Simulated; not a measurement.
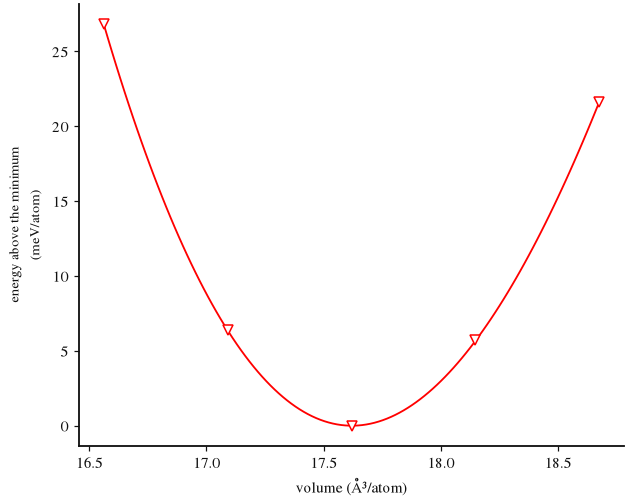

Plotted: energy above the minimum against volume.

Computed with an electronic-structure code: third-order Birch-Murnaghan fit to density functional energies at scaled volumes of the given relaxed cell, shape and atoms relaxed at each volume (as far as symmetry leaves them free); energies count from the fitted minimum; plane waves with PAW datasets, Γ-centred k mesh. Level: r2SCAN, no spin polarisation.

For which of these solids was it computed?
A. LiCl, Fm-3m (No. 225)
B. TiAs, P6_3/mmc (No. 194)
C. ZnCu, Pm-3m (No. 221)

B, TiAs: energy above the minimum from 0.0 meV/atom to 26.8 meV/atom, V0 17.62 Å³/atom, B0 121 GPa. The others give: ZnCu, energy above the minimum from 0.0 meV/atom to 21.3 meV/atom, V0 12.43 Å³/atom, B0 135 GPa; LiCl, energy above the minimum from 0.0 meV/atom to 7.3 meV/atom, V0 16.7 Å³/atom, B0 34.8 GPa.

Cost: 15 of the runs behind this (inputs of 2 to 4 atoms) took 1.6 to 75 s of wall time each (median 8.7 s), on 1 to 2 threads of Arm Neoverse V2 or Intel Xeon Platinum 8259CL (Skylake/Cascade Lake). The hosts were shared, so the times are rough. The program was a development build.
